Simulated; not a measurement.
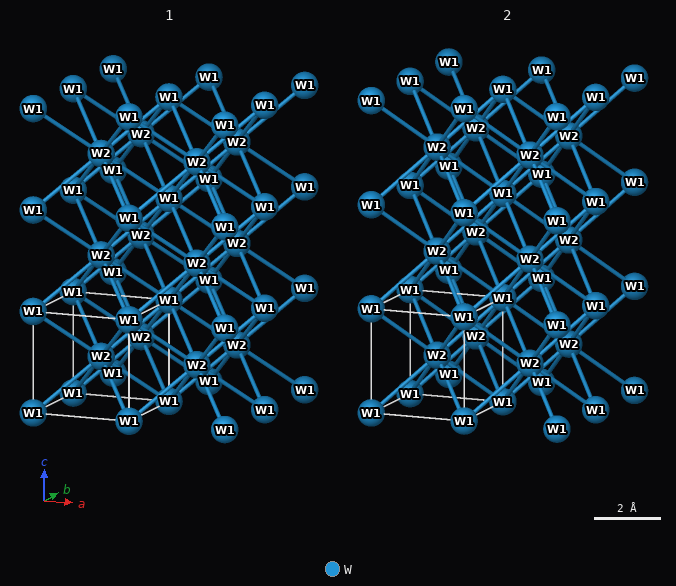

Two geometries of solid W (set up in Im-3m): one is the relaxed structure, the other was perturbed away from it. Style: ball-and-stick. Shown: the cell of the calculation, repeated 2 × 2 × 3 with one cell outlined, from a free direction.

Theory: DFT PBEsol, scalar-relativistic, plane waves, PAW. Set-up: plane-wave cutoff 420 eV; k-point mesh 16 × 16 × 16; occupations gaussian; smearing width 0.1 eV; no spin polarisation.

**Which one is perturbed?**

Structure 2 is the perturbed one. Biaxial strain in the a–b plane, −3.0 %, is applied. The c axis and the atoms are relaxed. Cell: a = b 3.154 → 3.060 Å (−3.0 %), c 3.154 → 3.237 Å (+2.6 %). Volume −3.4 %. The atoms keep their places relative to the cell (all moves are under 0.005 Å). Near-neighbour distances before and after: W–W 2.732 → 2.702 Å. The space group (tolerance 0.01 Å) goes from Im-3m (No. 229) to I4/mmm (No. 139). Energy change: +52.4 meV per atom. Pressure: −0.1 GPa before, 12.6 GPa after. The principal stresses (compression positive) are 0.0 GPa along c and 19.0 GPa across it.

Wall time of the runs with 2 atoms in the input, where recorded: PBEsol single point, 4.2 s on one thread of AMD EPYC 7R43 (Zen 3); PBEsol cell relaxation, 53 s on one thread of Arm Neoverse V2. The times give a sense of scale, and aren't a controlled comparison. The hosts were shared, so the times are rough. The program was a development build.
